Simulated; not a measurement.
## Geometry relaxation, with input and output: TiO (part 2 of 2)

The same run, continued: TiO (P6₃/mmc, 4 atoms in the cell); DFT PBEsol, scalar-relativistic, plane waves, PAW, no spin polarisation; cutoff 420 eV, 18×18×8 k-mesh, Gaussian smearing of 0.1 eV. The structure was made by swapping elements on the sites of another compound; it need not be a known phase. It belongs to a series of runs on one base structure; here: Se -> O on all its sites, cell and atoms relaxed.

Geometry of the input (Å; fractional positions):
```
2.7489  0.0000  0.0000
-1.3744  2.3806  0.0000
0.0000  0.0000  5.6974
Ti 0.0000  0.0000  0.0000
Ti 0.0000  0.0000  0.5000
O  0.3333  0.6667  0.2500
O  0.6667  0.3333  0.7500
```

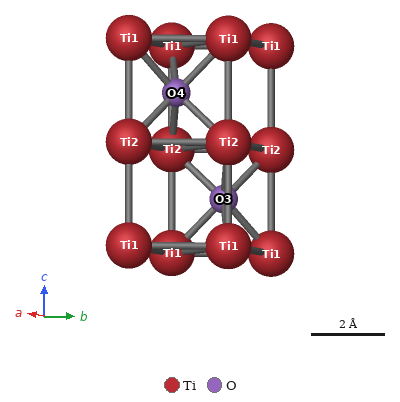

Fig. 1: The geometry at step 2 of the log (ball-and-stick view of the cell of the calculation, seen at an oblique angle; atoms are numbered from 1 in the order of the input).

The program's output, continued
```
SCF iter   1: F=—  HF=-6074.454249 eV  |F-HF|=—  |Δ(HF+E_count)|=         —  Δρ=4.08e-4  dr2=6.22e-5  ethr=1.57e-7  ⟨swp⟩=2.1  Hψ=24441  notcnv=0
preconditioner: auto → Kerker (q_TF=auto, 2.712 Å⁻¹)  [metal: Δε(μ)=0.009 eV  Ē_g=19.508 eV  σ=0.100 eV  W_gap=0.05  n_scr=10 (ndim 8)  ℏωp=34.4 eV  f_vac=0.000  D(μ)=1.56/eV (n_scr^D=10)]
SCF iter   2: F=—  HF=-6074.454164 eV  |F-HF|=—  |Δ(HF+E_count)|=   8.51e-5  Δρ=2.24e-4  dr2=2.27e-5  ethr=1.57e-7  ⟨swp⟩=1.8  Hψ=4277  notcnv=0
SCF iter   3: F=—  HF=-6074.454156 eV  |F-HF|=—  |Δ(HF+E_count)|=   8.28e-6  Δρ=5.38e-5  dr2=1.36e-6  ethr=6.29e-8  ⟨swp⟩=3.0  Hψ=6975  notcnv=0
iter 4 did not close the SCF: its close was put off for the readings that it lacked (scf_convergence_deferred on its scf_iter line)
SCF iter   4: F=-6074.454155 eV  HF=-6074.454155 eV  |F-HF|=6.19e-8  |Δ(HF+E_count)|=   4.72e-7  Δρ=1.70e-5  dr2=9.80e-8  ethr=3.77e-9  ⟨swp⟩=2.7  Hψ=6608  notcnv=0
iter 5 did not close the SCF: its close was put off for the readings that it lacked (scf_convergence_deferred on its scf_iter line)
SCF iter   5: F=-6074.454155 eV  HF=-6074.454155 eV  |F-HF|=7.28e-10  |Δ(HF+E_count)|=   1.49e-8  Δρ=5.17e-6  dr2=5.86e-9  ethr=2.72e-10  ⟨swp⟩=2.0  Hψ=5543  notcnv=0
SCF iter   6: F=-6074.454155 eV  HF=-6074.454155 eV  |F-HF|=7.55e-11  |Δ(HF+E_count)|=  2.61e-10  Δρ=1.17e-6  dr2=2.91e-10  ethr=1.63e-11  ⟨swp⟩=4.6  Hψ=20815  notcnv=0
SCF 3 converged in 6 iterations: F = -6074.454155 eV  dr2 = 2.91e-10
relax step   3: F+E_penalty+E_count = -6074.45415523 eV  Δ(F+E_penalty+E_count) = -4.100e-5 eV  max|allowed force component| = 3.238e-17 eV/Å  Δτ_max = 0.0000 Å  P = +0.087 GPa  Ω = 37.283 Å³  energy of the carried Pulay correction = +3.881e-5 eV  (6 SCF iters, dr2 threshold 4.00e-7 eV, accepted)
Crystal: 4 atoms, lattice volume = 37.292 Å³
iter 1 solved again at ethr=3.39e-10 eV; its pass at ethr=3.10e-3 eV (dr2=1.22e-7 eV) is discarded
SCF iter   1: F=—  HF=-6074.454191 eV  |F-HF|=—  |Δ(HF+E_count)|=         —  Δρ=1.52e-5  dr2=7.64e-8  ethr=3.39e-10  ⟨swp⟩=2.1  Hψ=24774  notcnv=0
preconditioner: auto → Kerker (q_TF=auto, 2.712 Å⁻¹)  [metal: Δε(μ)=0.009 eV  Ē_g=19.507 eV  σ=0.100 eV  W_gap=0.05  n_scr=10 (ndim 8)  ℏωp=34.4 eV  f_vac=0.000  D(μ)=1.56/eV (n_scr^D=10)]
SCF iter   2: F=—  HF=-6074.454121 eV  |F-HF|=—  |Δ(HF+E_count)|=   6.98e-5  Δρ=8.70e-6  dr2=3.30e-8  ethr=2.12e-10  ⟨swp⟩=2.3  Hψ=6885  notcnv=0
iter 3 did not close the SCF: its close was put off for the readings that it lacked (scf_convergence_deferred on its scf_iter line)
SCF iter   3: F=-6074.454121 eV  HF=-6074.454121 eV  |F-HF|=1.19e-9  |Δ(HF+E_count)|=   5.93e-9  Δρ=2.49e-6  dr2=3.23e-9  ethr=9.18e-11  ⟨swp⟩=2.5  Hψ=5748  notcnv=0
iter 4 did not close the SCF: its close was put off for the readings that it lacked (scf_convergence_deferred on its scf_iter line)
SCF iter   4: F=-6074.454121 eV  HF=-6074.454121 eV  |F-HF|=6.37e-12  |Δ(HF+E_count)|=  6.23e-10  Δρ=5.84e-7  dr2=9.80e-11  ethr=8.96e-12  ⟨swp⟩=2.1  Hψ=5501  notcnv=0
iter 5 did not close the SCF: its close was put off for the readings that it lacked (scf_convergence_deferred on its scf_iter line)
SCF iter   5: F=-6074.454121 eV  HF=-6074.454121 eV  |F-HF|=9.09e-12  |Δ(HF+E_count)|=  1.27e-11  Δρ=2.23e-7  dr2=1.20e-11  ethr=1.00e-12  ⟨swp⟩=2.0  Hψ=5505  notcnv=0
SCF iter   6: F=-6074.454121 eV  HF=-6074.454121 eV  |F-HF|=0.00e0  |Δ(HF+E_count)|=  1.82e-12  Δρ=4.57e-8  dr2=6.63e-13  ethr=1.00e-12  ⟨swp⟩=4.0  Hψ=16787  notcnv=0
SCF 4 converged in 6 iterations: F = -6074.454121 eV  dr2 = 6.63e-13
relax step   4: F+E_penalty+E_count = -6074.45412088 eV  Δ(F+E_penalty+E_count) = +3.434e-5 eV  max|allowed force component| = 1.249e-16 eV/Å  Δτ_max = 0.0000 Å  P = +0.027 GPa  Ω = 37.292 Å³  energy of the carried Pulay correction = +1.413e-6 eV  (6 SCF iters, accepted)
Initial wavefunctions: pseudopotential atomic-orbital guess (no wavefunctions were taken with the density)
iter 1 solved again at ethr=5.03e-9 eV; its pass at ethr=3.10e-3 eV (dr2=1.81e-6 eV) is discarded
SCF iter   1: F=—  HF=-6074.454185 eV  |F-HF|=—  |Δ(HF+E_count)|=         —  Δρ=9.81e-5  dr2=1.01e-7  ethr=5.03e-9  ⟨swp⟩=3.6  Hψ=28697  notcnv=0
SCF iter   2: F=—  HF=-6074.454118 eV  |F-HF|=—  |Δ(HF+E_count)|=   6.71e-5  Δρ=5.01e-5  dr2=2.74e-8  ethr=2.80e-10  ⟨swp⟩=1.6  Hψ=4864  notcnv=0
SCF iter   3: F=—  HF=-6074.454119 eV  |F-HF|=—  |Δ(HF+E_count)|=   7.08e-7  Δρ=1.30e-6  dr2=4.27e-10  ethr=7.62e-11  ⟨swp⟩=2.0  Hψ=4588  notcnv=0
iter 4 did not close the SCF: its close was put off for the readings that it lacked (scf_convergence_deferred on its scf_iter line)
SCF iter   4: F=-6074.454119 eV  HF=-6074.454119 eV  |F-HF|=1.18e-11  |Δ(HF+E_count)|=  5.82e-11  Δρ=4.86e-7  dr2=3.72e-11  ethr=1.19e-12  ⟨swp⟩=2.0  Hψ=5464  notcnv=0
iter 5 did not close the SCF: its close was put off for the readings that it lacked (scf_convergence_deferred on its scf_iter line)
SCF iter   5: F=-6074.454119 eV  HF=-6074.454119 eV  |F-HF|=1.82e-12  |Δ(HF+E_count)|=  2.73e-11  Δρ=1.12e-7  dr2=3.56e-12  ethr=1.00e-12  ⟨swp⟩=1.0  Hψ=4070  notcnv=0
iter 6 did not close the SCF: its close was put off for the readings that it lacked (scf_convergence_deferred on its scf_iter line)
SCF iter   6: F=-6074.454119 eV  HF=-6074.454119 eV  |F-HF|=9.09e-13  |Δ(HF+E_count)|=  2.73e-12  Δρ=4.47e-8  dr2=3.21e-13  ethr=1.00e-12  ⟨swp⟩=1.0  Hψ=4070  notcnv=0
iter 7 did not close the SCF: its close was put off for the readings that it lacked (scf_convergence_deferred on its scf_iter line)
SCF iter   7: F=-6074.454119 eV  HF=-6074.454119 eV  |F-HF|=1.82e-12  |Δ(HF+E_count)|=  9.09e-13  Δρ=1.15e-8  dr2=3.97e-14  ethr=1.00e-12  ⟨swp⟩=1.0  Hψ=4070  notcnv=0
SCF iter   8: F=-6074.454119 eV  HF=-6074.454119 eV  |F-HF|=0.00e0  |Δ(HF+E_count)|=    0.00e0  Δρ=2.41e-9  dr2=1.29e-15  ethr=1.00e-12  ⟨swp⟩=2.5  Hψ=12499  notcnv=0
SCF 5 converged in 8 iterations: F = -6074.454119 eV  dr2 = 1.29e-15
relax step   5: F+E_penalty+E_count = -6074.45411878 eV  Δ(F+E_penalty+E_count) = +2.108e-6 eV  max|allowed force component| = 2.128e-16 eV/Å  Δτ_max = 0.0000 Å  P = +0.028 GPa  Ω = 37.292 Å³  stress off target by 6.43e-2 GPa  SCF on the basis re-selected at this cell (its energy is not comparable with the rows above)  (8 SCF iters)
basis re-selected at this cell: Δ(F+E_penalty+E_count) = +2.108e-6 eV, ΔP = +0.001 GPa vs the last step (what re-selecting the basis moved, of the pressure what is left beyond the Pulay correction that the steps carried, after the strain that the cell walked since its last selection, with what the two solves' SCF thresholds leave and, on support functions, any second-order correction that the steps lacked; it is no measure of the basis error at this ecutwfc). This SCF's stress stands 6.43e-2 GPa from its target on what of the cell is left free (relax.cell.stress_tol is 1.00e-1 GPa) and its largest allowed force component is 2.13e-16 eV/Å (relax.f_tol is 1.00e-2 eV/Å): within both
SCF converged after 8 iterations
Free energy (F): -6074.454119 eV
Harris-Foulkes:  -6074.454119 eV  (|F-HF|=0.00e0)
Internal energy: -6074.446301 eV  (E = F + TS)
E sigma→0 (E₀):  -6074.450210 eV
Entropy (-TS):   -0.007818 eV (-1.954 meV/atom)
Fermi energy:    17.479151 eV
--- Per-component energies (eV) ---
  E_band       = -171.232527
  E_kinetic    = 906.265286
  E_local      = -1744.687000  (includes V_loc(G=0)·N_el)
  E_nonlocal   = 116.694314
  E_hartree    = 700.738915
  E_xc         = -343.413898
  E_vxc        = -435.976650  (∫ρ·V_xc dr)
  E_paw        = -2351.529676  (= ΣΔE_a)
  E_vpaw       = -415.011381  (= ΣTr[D̂ρ^β])
  E_aug_tail   = 0.005073  (compensation charges beyond the density's cutoff)
  E_ewald      = -3358.868660
  E_core_change = 0.349344  (= ΣΔE_core)
  E_smearing   = -0.007818  (= −TS)
  E_closure    = 0.000000  (closes the sum)
  Σ components = -6074.454119   (vs F -6074.454119, Δ=0.00e0)
--- Forces (eV/Å), atoms counted from 1 ---
  atom   1  Ti     0.00000000    -0.00000000     0.00000000
  atom   2  Ti     0.00000000    -0.00000000     0.00000000
  atom   3  O     -0.00000000    -0.00000000     0.00000000
  atom   4  O      0.00000000     0.00000000     0.00000000
  max |Σ_I F_I| component: 3.70e-17 eV/Å
--- Stress (GPa, compression-positive) ---
        0.010149       0.000000       0.000000
        0.000000       0.010149       0.000000
        0.000000       0.000000       0.064314
  P = ⅓ Tr σ = 0.0282 GPa (0.282 kbar)
--- Band table (eV; the first three rows and the last of 185) ---
  k-point 0: bands = ["-39.7495", "-39.6825", "-16.7078", "-15.9921", "-15.6276", "-15.6276", "-15.5810", "-15.5810", "-4.2640", "-2.9933", "8.2916", "11.7173", "11.7694", "11.7694", "13.2403", "13.2403", "14.4813", "17.5896", "17.5896", "18.1081", "18.1081", "18.3343"]
  k-point 1: bands = ["-39.7470", "-39.6851", "-16.6822", "-16.0212", "-15.6258", "-15.6258", "-15.5828", "-15.5828", "-4.2169", "-3.0440", "8.3894", "11.4890", "11.8123", "11.8123", "13.1617", "13.1617", "14.6991", "17.6718", "17.6718", "18.1268", "18.1268", "18.1867"]
  k-point 2: bands = ["-39.7398", "-39.6924", "-16.6088", "-16.1033", "-15.6208", "-15.6208", "-15.5879", "-15.5879", "-4.0828", "-3.1869", "8.6721", "10.9531", "11.9371", "11.9371", "12.9534", "12.9534", "15.2144", "17.7804", "17.8730", "17.8730", "18.1735", "18.1735"]
  k-point 184: bands = ["-39.5171", "-39.5171", "-16.3227", "-16.3227", "-16.2818", "-16.2818", "-16.0517", "-16.0517", "-2.7876", "-2.7876", "9.3751", "9.3751", "10.3668", "10.3668", "10.4643", "10.4643", "17.3347", "17.3347", "18.9873", "18.9873", "19.5692", "19.5692"]
--- Relaxed structure (4 steps of the walk, 4 accepted, 1 SCFs on fresh bases) ---
  F+E_penalty+E_count = -6074.45411878 eV   max|allowed force component| = 2.128e-16 eV/Å   (the final SCF, on the basis selected at the relaxed cell)
  cell:  # Å, volume = 37.2916 Å³
    - [2.7446888537336727, 2.88236282435943e-11, 0.0]
    - [-1.3723444268917981, 2.37697027280294, 0.0]
    - [0.0, 0.0, 5.716032501592383]
  atoms:
    - { symbol: Ti, position: [-8.93219897031064e-35, -1.411558493922974e-35, 0.0] }
    - { symbol: Ti, position: [-8.739109071128568e-35, -1.1166059727844497e-35, 0.5] }
    - { symbol: O, position: [0.33333333333333337, 0.6666666666666667, 0.25] }
    - { symbol: O, position: [0.6666666666666667, 0.33333333333333337, 0.7500000000000001] }
```

Trajectory as extended XYZ (Å, eV, eV/Å), 5 frames, from step=1 to step=5
```
4
Lattice="2.7489 0.0000 0.0000 -1.3744 2.3806 0.0000 0.0000 0.0000 5.6974" Properties=species:S:1:pos:R:3:forces:R:3 step=1 energy=-6074.45327 pressure_GPa=0.24
Ti    0.0000    0.0000    0.0000    0.0000   0.0000   0.0000
Ti    0.0000    0.0000    2.8487    0.0000   0.0000   0.0000
O     0.0000    1.5871    1.4243    0.0000   0.0000   0.0000
O     1.3744    0.7935    4.2730    0.0000   0.0000   0.0000
4
Lattice="2.7417 0.0000 0.0000 -1.3709 2.3744 0.0000 0.0000 0.0000 5.7224" Properties=species:S:1:pos:R:3:forces:R:3 step=2 energy=-6074.45411 pressure_GPa=0.23
Ti    0.0000    0.0000    0.0000    0.0000   0.0000   0.0000
Ti    0.0000    0.0000    2.8612    0.0000   0.0000   0.0000
O     0.0000    1.5829    1.4306    0.0000   0.0000   0.0000
O     1.3709    0.7915    4.2918    0.0000   0.0000   0.0000
4
Lattice="2.7445 0.0000 0.0000 -1.3722 2.3768 0.0000 0.0000 0.0000 5.7156" Properties=species:S:1:pos:R:3:forces:R:3 step=3 energy=-6074.45416 pressure_GPa=0.09
Ti    0.0000    0.0000    0.0000    0.0000   0.0000   0.0000
Ti    0.0000    0.0000    2.8578    0.0000   0.0000   0.0000
O     0.0000    1.5845    1.4289    0.0000   0.0000   0.0000
O     1.3722    0.7923    4.2867    0.0000   0.0000   0.0000
4
Lattice="2.7447 0.0000 0.0000 -1.3723 2.3770 0.0000 0.0000 0.0000 5.7160" Properties=species:S:1:pos:R:3:forces:R:3 step=4 energy=-6074.45412 pressure_GPa=0.03
Ti    0.0000    0.0000    0.0000    0.0000   0.0000   0.0000
Ti    0.0000    0.0000    2.8580    0.0000   0.0000   0.0000
O     0.0000    1.5846    1.4290    0.0000   0.0000   0.0000
O     1.3723    0.7923    4.2870    0.0000   0.0000   0.0000
4
Lattice="2.7447 0.0000 0.0000 -1.3723 2.3770 0.0000 0.0000 0.0000 5.7160" Properties=species:S:1:pos:R:3:forces:R:3 step=5 energy=-6074.45412 pressure_GPa=0.03
Ti    0.0000    0.0000    0.0000    0.0000   0.0000   0.0000
Ti    0.0000    0.0000    2.8580    0.0000   0.0000   0.0000
O     0.0000    1.5846    1.4290    0.0000   0.0000   0.0000
O     1.3723    0.7923    4.2870    0.0000   0.0000   0.0000
```

Results in brief

- outcome: converged
- space group (tolerance 0.01 Å): P6₃/mmc (194)
- electrons treated: 36
- free energy: −6074.4541 eV
- Fermi energy: 17.479 eV
- gap on the k-point mesh: none (metallic)
- pressure: 0.03 GPa
- final volume: 37.29 Å³
- largest force (length of the vector) at the end: under 0.001 eV/Å
- final cell: a = 2.745 Å, b = 2.745 Å, c = 5.716 Å, α = 90.00°, β = 90.00°, γ = 120.00°
- hardware: 1 thread of Arm Neoverse V1, 24 GiB of memory available, shared host
- wall time: 52 s
- peak memory: 0.42 GiB
